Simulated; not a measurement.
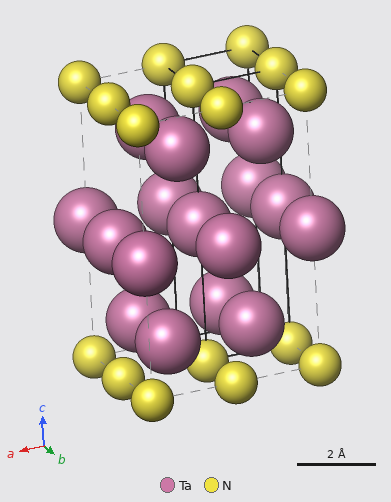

A spheres-only picture of a crystal structure, seen from a general direction. The solid box is one unit cell, and 2×2×1 cells are shown.

Ta3N, a = 2.90 Å, b = 2.90 Å, c = 7.44 Å, α = 86.09°, β = 86.09°, γ = 63.62°.

Setup: unnamed code, DFT PBEsol, scalar-relativistic, plane waves, PAW; an energy cutoff of 420 eV, k-points about 0.18 Å⁻¹ apart, Gaussian smearing of 0.1 eV, no spin polarisation.

### Is it conducting or gapped at this level?

No gap: in this calculation bands cross the Fermi level.

### Which way would the volume go on relaxing?

The computed pressure is 13.1 GPa (compressed: it would expand). The stress isn't hydrostatic: its largest component is 22.2 GPa in size.

The structure was taken from a structure listed in the Materials Project. The cell was then strained or its atoms displaced on purpose. It was run through an electronic-structure code as a DFT input.

At this level of theory the cell isn't at rest (compressed, at 13 GPa and force components up to 1.9 eV/Å), so its distances can differ from those at equilibrium, the more so the softer the solid.

Timing: the PBEsol single point behind this (4 atoms in its input) needed 18 s of wall time on one thread (processor not recorded). Command: `dft run input.yaml --threads 1 --pin off --max-ram 1331MiB --backend cpu --events-out ev --progress --plain --runs-dir out`. The program was a development build.
